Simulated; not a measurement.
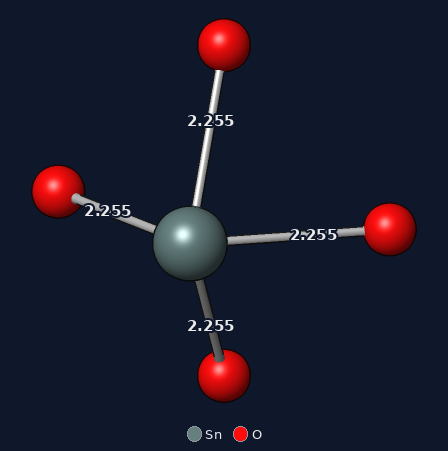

The surroundings of site Sn1 (at 0.000, 0.500, 0.728) in SnO (P4/nmm), with bond lengths in Å.

Origin of the cell: coordinates from a relaxation with DFT PBE, scalar-relativistic, plane waves, PAW.

```
CELL_PARAMETERS angstrom
3.86786 0.00000 0.00000
0.00000 3.86786 0.00000
0.00000 0.00000 5.08540
ATOMIC_POSITIONS crystal
Sn 0.00000 0.50000 0.72804
Sn 0.50000 0.00000 0.27196
O 0.50000 0.50000 0.50000
O 0.00000 0.00000 0.50000
```

Bond valence s = exp((R0 − d)/b), R0 fitted to published crystal structures with b = 0.37 Å, summed over all anions within 5 Å; R0 in Å: Sn2+–O 1.962; Sn4+–O 1.887.

> Which oxidation state of Sn do these bonds support?

With the Sn2+ parameters the computed sum is 4 × 0.453 = 1.81. With the Sn4+ parameters the computed sum is 4 × 0.370 = 1.48. The sum matches its own assumption best for Sn2+, which also balances the formula's charge.

> And over the whole structure?

| site | x, y, z | formal valence | bond-valence sum | difference |
| --- | --- | --- | --- | --- |
| Sn1 | 0.000, 0.500, 0.728 | +2 | 1.83 | -0.17 |
| O1 | 0.500, 0.500, 0.500 | −2 | 1.83 | -0.17 |

These sums include all anions within 5 Å. The global instability index (root mean square of the differences over all atoms) is 0.17 v.u.: moderate strain, common in real structures. Cells relaxed with PBE tend to have slightly long bonds, which would lower such sums; a cell held at other lengths needn't follow.

Time and hardware: the PBE cell relaxation behind this (8 atoms in its input) took 4.6 min on one thread of Arm Neoverse V2, with a peak memory of 0.71 GiB. Command: `dft run input.yaml --threads 1 --pin off --max-ram 2560MiB --backend cpu --events-out ev --progress --plain --runs-dir out`. The host was shared with other jobs. The program was a development build.
